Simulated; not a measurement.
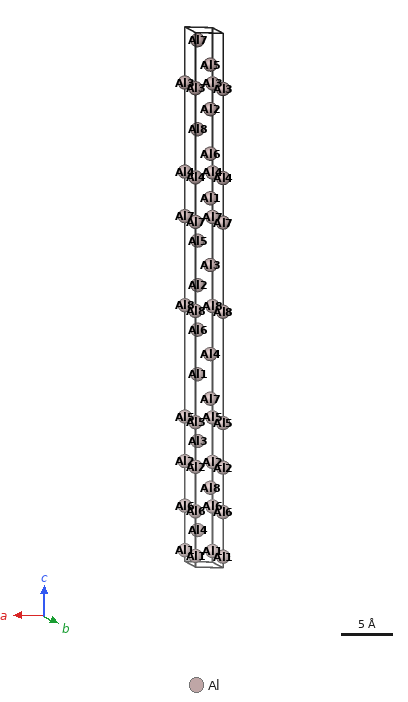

*The input geometry (spheres-only view of the cell 3 times as large as that of the calculation, set on its symmetry axes, seen at an oblique angle; atoms are numbered from 1 in the order of the input). An atom can appear more than once, as a periodic image.*

# Single-point calculation of Al

- system: Al (8 atoms in the cell)
- method: DFT LDA+D3(BJ), scalar-relativistic, plane waves, PAW, PAW set soft_1, no spin polarisation

The structure derives from a Materials Project entry. Figures and captions count atoms from 1; the log counts them from 0 in places.

Log:
```
Warning: [file] the record states the generating functional pbe (its physics header spells it `PBE`), which answers neither for hamiltonian.xc's functional nor for the lda family's — results may be inconsistent (PPs are generated against a specific XC)
Warning: crystal.symmetry: narrowed to the stabiliser of the k-point mesh — unitary ops 6 → 2; excluded 4 operations that carry a point of the 16×16×3 mesh (shift [0, 0, 0]) off the mesh (the run samples exactly the mesh kpoints.mp_grid names, as under crystal.symmetry.detect: false, and its converged state has the mesh's symmetry, not the crystal's; ε∞, the Born charges and the force constants of a linear response (`dielectric:` by the response, `phonons.method: dfpt`) are averaged over those of the crystal's operations that the state keeps within a tolerance, where `mesh_tensors`, `unaveraged_element` or `gamma_mean_max_change_ev_ang2` stands beside them; a row that `dielectric.field_direction` solves alone is averaged likewise, with nothing beside; a Γ-centred mesh of equal divisions is mapped onto itself by every operation and keeps the whole group, as does a half-shifted one under kpoints.further_shifts: images)
Warning: the engine holds no damping parameters fitted to this dispersion correction and functional, so the run takes those fitted to pbe (hamiltonian.dispersion, under Limitations)
Engine: dft, aarch64-unknown-linux-gnu
Pseudopotentials: kind: paw
Pseudopotential: Al, paw, valence charge 3, recommended cutoff 420 eV (normal), [file]
Functional definition: SPW92
  exchange = slater_x
  correlation = pw_c
Crystal: 8 atoms, lattice volume = 121.457 Å³
Basis set: ecut = 420 eV, 2407 PW (Γ)
Bands: 20, of which v1, the nominal top of the filled ones, is band 12 counted from 1 (11 counted from 0)
Symmetry: 2 space group operations
k-points: 209 of 768 (time reversal used)
Non-local potential: Al, projectors of the file, l = 0: 2, l = 1: 2, l = 2: 1
PAW form: soft (Blöchl's): semilocal exchange-correlation on the pseudo side does not see the compensation charge
PAW frozen core: Al, regenerated for the run's functional, and the local potential with it (the file was generated under x = pbe(κ = 0.804, μ = 0.2195149727645171), c = pbe(β = 0.06672455060314922))
PAW one-centre angular grid: Al, 110 points (default); XC on 64 Gauss nodes
Initial density: superposition of atomic densities (chi_scale 0.1, normalization cell)
Initial wavefunctions: pseudopotential atomic-orbital guess
Functional: x = slater, c = lda
SCF iter   1: F=—  HF=-4106.287152 eV  |F-HF|=—  |Δ(HF+E_count)|=         —  Δρ=2.19e-2  dr2=5.93e-1  ethr=3.10e-3  ⟨swp⟩=6.5  Hψ=24329  notcnv=0  defer=3
preconditioner: auto → Kerker (q_TF=auto, 2.082 Å⁻¹)  [metal: Δε(μ)=0.010 eV  Ē_g=7.704 eV  σ=0.150 eV  W_gap=0.04  n_scr=12 (ndim 8)  ℏωp=16.5 eV  f_vac=0.000  D(μ)=3.18/eV (n_scr^D=12)]
SCF iter   2: F=—  HF=-4105.971164 eV  |F-HF|=—  |Δ(HF+E_count)|=   3.16e-1  Δρ=1.43e-2  dr2=2.53e-1  ethr=2.47e-3  ⟨swp⟩=1.0  Hψ=5852  notcnv=0  defer=4
SCF iter   3: F=—  HF=-4105.799021 eV  |F-HF|=—  |Δ(HF+E_count)|=   1.72e-1  Δρ=9.74e-4  dr2=1.22e-3  ethr=1.06e-3  ⟨swp⟩=1.0  Hψ=3779  notcnv=0  defer=5
SCF iter   4: F=—  HF=-4105.797683 eV  |F-HF|=—  |Δ(HF+E_count)|=   1.34e-3  Δρ=8.56e-5  dr2=9.41e-6  ethr=5.07e-6  ⟨swp⟩=2.6  Hψ=6223  notcnv=0  defer=5
SCF iter   5: F=—  HF=-4105.797678 eV  |F-HF|=—  |Δ(HF+E_count)|=   4.79e-6  Δρ=1.91e-5  dr2=4.09e-7  ethr=3.92e-8  ⟨swp⟩=1.8  Hψ=5410  notcnv=0  defer=13
SCF iter   6: F=-4105.797678 eV  HF=-4105.797678 eV  |F-HF|=8.37e-9  |Δ(HF+E_count)|=   6.56e-8  Δρ=2.90e-6  dr2=1.64e-8  ethr=4.17e-10  ⟨swp⟩=11.2  Hψ=26465  notcnv=0
SCF 1 converged in 6 iterations: F = -4105.797678 eV  dr2 = 1.64e-8
  greatest PAW one-centre occupation: 0.465 electrons in one spin orbital (limit 2), on the Al atom at site 5 (counted from 0), in its partial waves of l = 0
SCF converged after 6 iterations
Free energy (F): -4105.797678 eV
Harris-Foulkes:  -4105.797678 eV  (|F-HF|=8.37e-9)
Internal energy: -4105.762120 eV  (E = F + TS)
E sigma→0 (E₀):  -4105.779899 eV
Entropy (-TS):   -0.035558 eV (-4.445 meV/atom)
Fermi energy:    8.599746 eV
--- Per-component energies (eV) ---
  E_band       = 95.503839
  E_kinetic    = 190.597626
  E_local      = 89.414212  (includes V_loc(G=0)·N_el)
  E_nonlocal   = 87.122619
  E_hartree    = 0.863098
  E_xc         = -303.883181
  E_vxc        = -241.799687  (∫ρ·V_xc dr)
  E_paw        = -3562.733064  (= ΣΔE_a)
  E_vpaw       = -31.557188  (= ΣTr[D̂ρ^β])
  E_aug_tail   = -0.000033  (compensation charges beyond the density's cutoff)
  E_ewald      = -604.654415
  E_disp       = -2.934714  (pairwise vdW)
  E_core_change = 0.445733  (= ΣΔE_core)
  E_smearing   = -0.035558  (= −TS)
  E_closure    = -0.000000  (closes the sum)
  Σ components = -4105.797678   (vs F -4105.797678, Δ=0.00e0)
--- Forces (eV/Å), atoms counted from 1 ---
  atom   1  Al    -0.00013218    -0.00007632    -0.04031377
  atom   2  Al     0.00011681     0.00006744    -0.00360782
  atom   3  Al    -0.00041086    -0.00023721    -0.01281713
  atom   4  Al     0.00055221     0.00031882     0.05497795
  atom   5  Al     0.00077466     0.00044725     0.06740292
  atom   6  Al    -0.00057903    -0.00033430     0.00524604
  atom   7  Al    -0.00041122    -0.00023742    -0.06272493
  atom   8  Al     0.00009009     0.00005201    -0.00816368
  max |Σ_I F_I| component: 4.67e-7 eV/Å
--- Stress (GPa, compression-positive) ---
       -0.042435      -0.075499       0.019725
       -0.075499       0.044744       0.011388
        0.019725       0.011388       0.276123
  P = ⅓ Tr σ = 0.0928 GPa (0.928 kbar)
--- Band table (eV; the first three rows and the last of 209) ---
  k-point 0: bands = ["-3.0653", "-2.6232", "-2.6192", "-1.2996", "-1.2964", "0.8771", "0.8788", "3.7142", "4.0376", "7.6423", "7.6430", "12.1049", "12.1115", "17.1165", "17.1368", "19.9207", "19.9208", "19.9836", "19.9837", "20.0562"]
  k-point 1: bands = ["-3.0159", "-2.8677", "-2.2769", "-1.8355", "-0.6657", "0.0602", "1.7855", "2.7784", "5.0589", "6.3082", "9.0568", "10.5468", "13.7342", "15.4140", "18.8261", "19.9000", "19.9000", "19.9652", "19.9652", "20.0768"]
  k-point 2: bands = ["-2.9654", "-2.5402", "-2.5030", "-1.2360", "-1.1628", "0.9209", "1.0287", "3.7915", "4.1493", "7.6472", "7.8186", "12.0890", "12.2866", "17.0199", "17.2022", "18.0024", "18.1547", "18.5637", "18.7225", "18.8220"]
  k-point 208: bands = ["3.1500", "3.2096", "3.3442", "3.5657", "3.5724", "3.8908", "4.2294", "4.6870", "4.9915", "5.6454", "6.1691", "6.9932", "7.0473", "7.9978", "8.8131", "9.6515", "10.1914", "11.1026", "12.1455", "13.3187"]
```

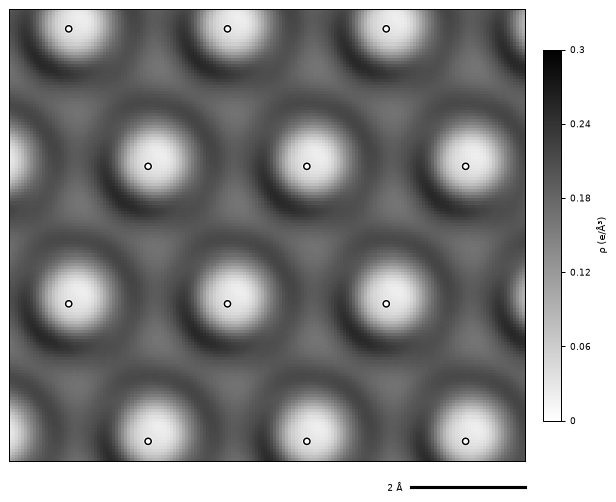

*Valence charge density (pseudo) on the (001) plane of the conventional cell. Circles mark the nuclei in the plane (Al).*

Atoms in the plane: Al. Al–Al (2.77 Å): ρ is about 0.22 e/Å³ halfway. Away from the nuclei the density in this plane falls to 0.2 e/Å³ at its lowest. The plotted fields are those of the smooth pseudo-waves, so they aren't physical inside the PAW spheres.

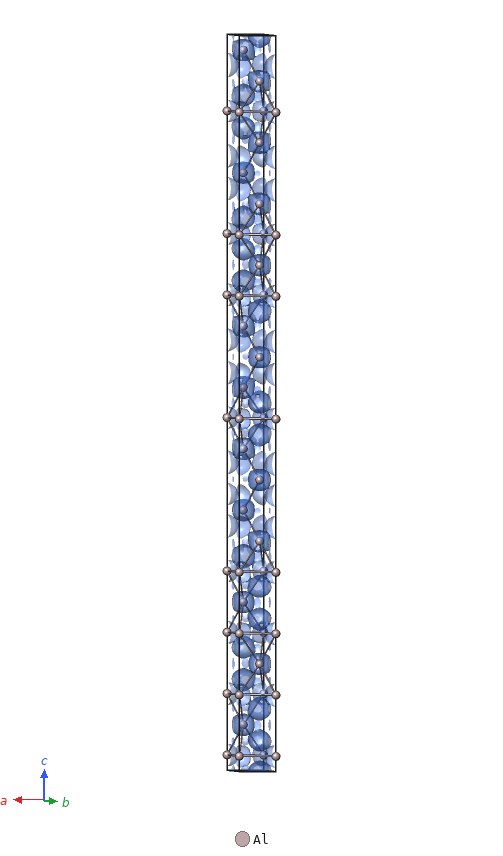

*Isosurface of the ELF at 0.5 (blue), seen at an oblique angle. Core shells and regions of very low density are left out. Sticks mark near contacts. The outline is the cell set on symmetry axes.*

Profiles from the grid: Al–Al (2.77 Å): the ELF peaks at about 0.65 between the atoms.

This output came from the following input.

Input file:
```yaml
crystal:
  lattice:
    - [-2.7749349733, 0.0, 0.0]
    - [-1.3874674867, -2.4031641807, 0.0]
    - [-1.3874674867, -0.8010547269, 18.213157179]
  atoms:
    - { symbol: Al, position: [-0.0208333333, -0.0208333333, 0.0625] }
    - { symbol: Al, position: [-0.1875, -0.1875, 0.5625] }
    - { symbol: Al, position: [0.1041666667, 0.1041666667, 0.6875] }
    - { symbol: Al, position: [0.2708333333, 0.2708333333, 0.1875] }
    - { symbol: Al, position: [-0.2708333333, -0.2708333333, 0.8125] }
    - { symbol: Al, position: [-0.1041666667, -0.1041666667, 0.3125] }
    - { symbol: Al, position: [0.3541666667, 0.3541666667, 0.9375] }
    - { symbol: Al, position: [0.5208333333, 0.5208333333, 0.4375] }
basis:
  ecutwfc: 420
kpoints:
  mp_grid: { grid: [16, 16, 3] }
hamiltonian:
  xc: lda
  pseudopotentials: { kind: paw, paw: { folder: soft_1 } }
  dispersion: d3bj
scf:
  occupations: { method: gaussian, width: 0.15 }
output:
  forces: true
  stress: true
  eigenvalues: true
  write_density: true
  write_potential: true
  elf: true
  volumetric_format: npy
```

Run as:
```bash
dft run input.yaml --threads 2 --pin off --max-ram 4096MiB --backend cpu --events-out ev --progress --plain --runs-dir out
```

Results in brief:

```json
{"quantity": "outcome", "value": "converged"}
{"quantity": "space group (tolerance 0.01 Å)", "value": "R3m (160)"}
{"quantity": "electrons treated", "value": "24"}
{"quantity": "free energy", "value": "−4105.7977 eV"}
{"quantity": "Fermi energy", "value": "8.600 eV"}
{"quantity": "gap on the k-point mesh", "value": "none (metallic)"}
{"quantity": "pressure", "value": "0.09 GPa"}
{"quantity": "largest force (length of the vector)", "value": "0.067 eV/Å"}
{"quantity": "hardware", "value": "2 threads of Arm Neoverse N1, 98 GiB of memory available, shared host"}
{"quantity": "wall time", "value": "50 s (CPU time 98 s)"}
{"quantity": "peak memory", "value": "0.64 GiB"}
```

Remarks:

Notes on the run: the PAW datasets were made with another functional; the k-point mesh lowers the symmetry that the run can use; the dispersion correction has no parameters fitted for this combination and takes those fitted for PBE.
